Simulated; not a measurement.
System: HRh, space group Fm-3m (No. 225).

The given structure:
```yaml
crystal:
  lattice:
    - [0.00000, 2.01248, 2.01248]
    - [2.01248, 0.00000, 2.01248]
    - [2.01248, 2.01248, 0.00000]
  atoms:
    - { symbol: Rh, position: [0.00000, 0.00000, 0.00000] }
    - { symbol: H, position: [0.50000, 0.50000, 0.50000] }
```

Method: all-electron LAPW DFT, no spin polarisation; energies at scaled volumes of the given cell, shape and fractions fixed, counted from the fit's minimum, third-order Birch-Murnaghan fit. Level: PBE.

k mesh 11×11×11; occupations Fermi–Dirac; smearing width 0.05 eV; potentials all electron LAPW, scalar relativistic; program settings basis error eV/atom 0.0005.

Describe the result: the energy and pressure against volume. The volume takes the values 7.6616, 7.8247, 7.9877, 8.1507, 8.3137, 8.4767, 8.6397 Å³/atom.

A third-order Birch–Murnaghan fit gives V0 = 8.23 Å³/atom, B0 = 230 GPa and B′ = 4.8. The energy is 32.75 meV/atom at volume 7.6616 Å³/atom and 13.12 meV/atom at 8.6397 Å³/atom; the lowest computed point is at volume 8.3137 Å³/atom (0.55 meV/atom), in a single well. The pressure falls from 19.68 GPa at volume 7.6616 Å³/atom to −9.87 GPa at 8.6397 Å³/atom, and changes sign near 8.24 Å³/atom.

```
volume (Å³/atom)  energy (meV/atom)  pressure (GPa)
          7.6616              32.75           19.68
          7.8247              16.06           13.24
          7.9877               5.57            7.49
          8.1507               0.60            2.37
          8.3137               0.55           -2.19
          8.4767               4.89           -6.25
          8.6397              13.12           -9.87
```

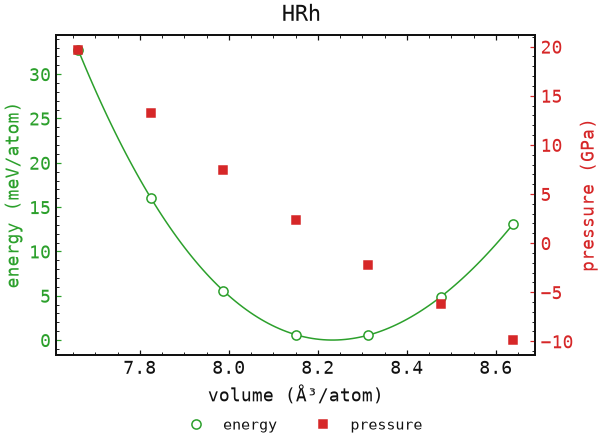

The PBE equation of state behind this (2 atoms in its input) took 31 s on one thread of Intel Xeon 6975P-C (Granite Rapids). The host was shared, so the time is rough. The program was a development build.
